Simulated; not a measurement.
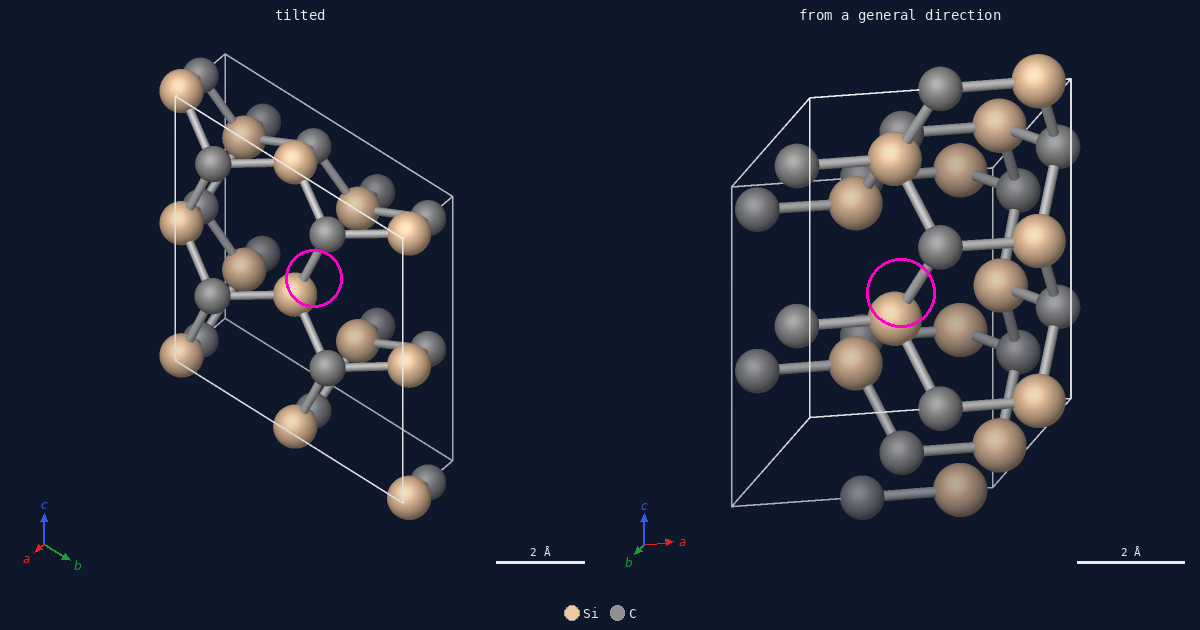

Crystal structure, ball-and-stick style, seen slightly off an axis and from a general direction. Thin lines show the supercell, with boundary atoms drawn in all their periodic places. The host is SiC, in a cell of 16 sites, and the cell is neutral. A ring marks the defect's site.

> Spot the defect.

A carbon vacancy. Around the empty site lie four Si at about 1.9 Å.

The atoms were relaxed in the host's cell with DFT PBE, scalar-relativistic, plane waves, PAW.

Timing: the PBE relaxation behind this took 1.3 s of wall time on 4 threads of Intel Xeon Gold 6455B (Sapphire Rapids). Shared machine; development build.
